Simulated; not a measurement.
The structure in question:

```
CELL_PARAMETERS angstrom
-4.89664 0.00000 0.00000
-0.00172 0.00000 -8.80497
0.00000 -8.13217 0.00000
ATOMIC_POSITIONS crystal
Si 0.59720 0.83624 0.56279
Si 0.40297 0.83641 0.93721
O 0.80199 0.50022 0.99990
O 0.84893 0.71947 0.55206
O 0.50013 0.84609 0.75001
Si 0.90297 0.33641 0.93721
Si 0.90297 0.66393 0.06279
O 0.34893 0.78047 0.44802
O 0.69818 0.99996 0.49990
O 0.65124 0.78070 0.05206
O 0.84893 0.28047 0.44802
O 0.15125 0.71970 0.94802
Si 0.09720 0.33624 0.56279
O 0.65125 0.21970 0.94802
O 0.30199 0.00022 0.99990
O 0.34893 0.21947 0.55206
O 0.00013 0.34609 0.75001
Si 0.09720 0.66376 0.43721
O 0.00004 0.65408 0.25001
Si 0.40297 0.16393 0.06279
Si 0.59720 0.16376 0.43721
O 0.19818 0.49996 0.49990
O 0.15124 0.28070 0.05206
O 0.50004 0.15408 0.25001
```

Q: Say what kind of structure these coordinates give.

A: The stoichiometry is SiO₂. Within 0.01 Å the space group is C222_1 (No. 20), base-centred orthorhombic. It has 24 atoms to the cell (8 Si, 16 O). The polyhedra are SiO4 tetrahedra; they share corners. Si bonds to four O in a tetrahedral arrangement at 1.60 to 1.61 Å. O is linked to two Si at 1.60 to 1.61 Å. The bonds build a three-dimensional framework.

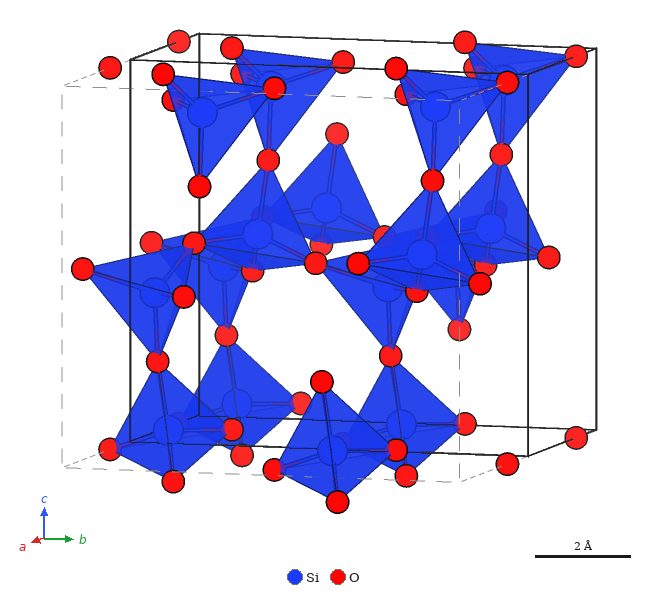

The crystal in a polyhedral representation, seen slightly off an axis. Shown are 2×1×1 repeats of the drawn cell (a repeat of the simulation cell), one of them outlined in solid lines. A few atoms beyond the faces are included.

The model was built from a structure listed in the Materials Project. Earlier steps of the study, as a rule a relaxation of our own, may have changed the cell and positions, so they can lie some per cent off the listed ones. It went into a calculation with the program.

Run time: a run of the calculation behind this (12 atoms in its input, 3 SCF iterations) took 1.7 min on 2 threads of Arm Neoverse V1, with a peak memory of 0.52 GiB. Command: `dft run input.yaml --threads 2 --pin off --max-ram 5120MiB --backend cpu --events-out ev --progress --plain --runs-dir out`. The host was shared, so the time is rough. The program was a development build.
